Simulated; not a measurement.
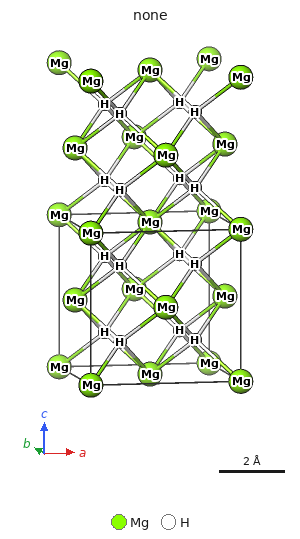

A crystal of MgH$_{2}$ (set up in Fm-3m), relaxed (cell and atoms) with several dispersion corrections. The picture shows the result with none. A ball-and-stick model of the conventional cell (4 times the calculation's cell), repeated 1 × 1 × 2 with one cell outlined, seen slightly off an axis. Lengths and directions refer to the drawn axes.

Computed with an electronic-structure code: PBEsol, built-in PAW. Settings: plane-wave cutoff 420 eV; k-point mesh 10 × 10 × 10; occupations fermi-dirac; smearing width 0.05 eV; no spin polarisation; cell and atoms relaxed; force threshold 0.01 eV/Å.

| dispersion correction | volume (Å³/atom) | a (Å) |
| --- | --- | --- |
| none | 8.805 | 4.728 |
| D3(BJ) | 8.468 | 4.666 |
| D4 | ? | ? |
| D3(BJ)-ATM | 8.532 | 4.678 |

**Estimate the missing row from the others, and compare with the calculation.**

With D4 the volume falls between D3(BJ)-ATM (8.532) and none (8.805). The calculation gives 8.662 Å³/atom (a = 4.702 Å). In order of volume: D3(BJ) < D3(BJ)-ATM < D4 < none; the spread is 4.0 %.

Each member starts from this one structure; whether another phase lies lower wasn't checked.

Run times: 4 timed runs behind this (inputs of 3 atoms) took 1.8 to 3.7 s of wall time each, on 2 threads of AMD EPYC 7R43 (Zen 3). Of these: PBEsol cell relaxation, 1.8 s; PBEsol+D3(BJ) cell relaxation, 2.1 s; PBEsol+D4 cell relaxation, 3.2 s. This isn't a like-for-like benchmark. The hosts were shared with other jobs. The program was a development build.
